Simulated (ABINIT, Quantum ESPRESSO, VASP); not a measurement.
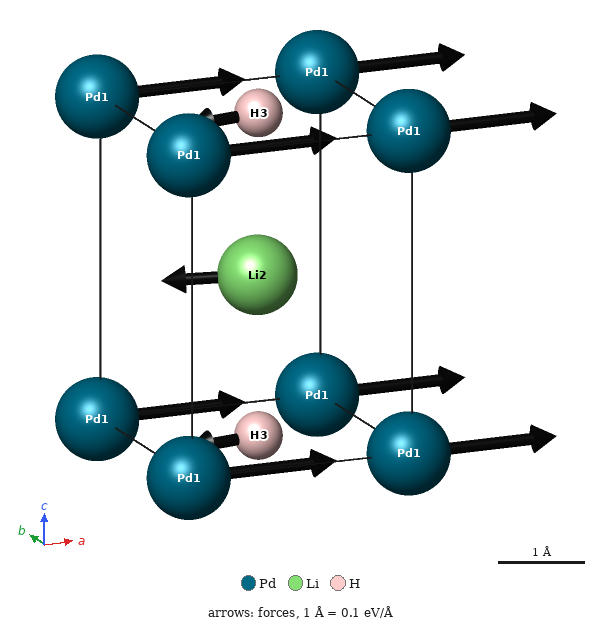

LiHPd (3 atoms) with its atoms moved off their places at random, by some hundredths of an ångström. The arrows are the forces from ABINIT (JTH PAW PBE v2.0). The parent cell is a structure listed in the Materials Project. It needn't be the stable form of this composition.

```
Pd Li H
1.0
     2.77947    0.00000    0.00000
     0.00000    2.77947    0.00000
     0.00000    0.00000    3.90432
Pd Li H
1 1 1
Direct
  0.98914 0.01365 0.99681
  0.50689 0.50730 0.49714
  0.51449 0.51445 0.99723
```

The same cell was run in three programs or potential sets. Alike in all runs: functional PBE; k mesh 10 × 10 × 7 on the run's cell of 3 atoms; occupations fermi-dirac, width 0.05 eV; no spin polarisation; no spin-orbit coupling. The table gives the size of the force on each atom, with the net force on the cell removed.

| program | force on Pd1 (eV/Å) | force on Li2 (eV/Å) | force on H3 (eV/Å) |
| --- | --- | --- | --- |
| ABINIT (JTH PAW PBE v2.0) | 0.132 | 0.069 | 0.065 |
| Quantum ESPRESSO (SSSP 1.3 efficiency) | ? | ? | ? |
| VASP (PBE potentials, release 64 Pd, Li_sv, H) | 0.132 | 0.068 | 0.066 |

Estimate the row of Quantum ESPRESSO (SSSP 1.3 efficiency).

Answer. 0.132 eV/Å on Pd1, 0.068 eV/Å on Li2 and 0.066 eV/Å on H3. The medians of the other rows are 0.132, 0.069, 0.065 eV/Å.

How well do the programs agree?

Answer. The force on Pd1, the largest, spans 0.132 to 0.132 eV/Å. All rows lie within 0.002 eV/Å of the median force vectors. With one functional throughout, the spread comes from potentials, basis sets and numerical settings. Deviations count direction as well as size.

Wall-clock times with 3 atoms in the input: PBE single point in Quantum ESPRESSO, 1.7 min on one thread of Arm Neoverse V1. The hosts were shared with other jobs. The version of Quantum ESPRESSO was 7.5.
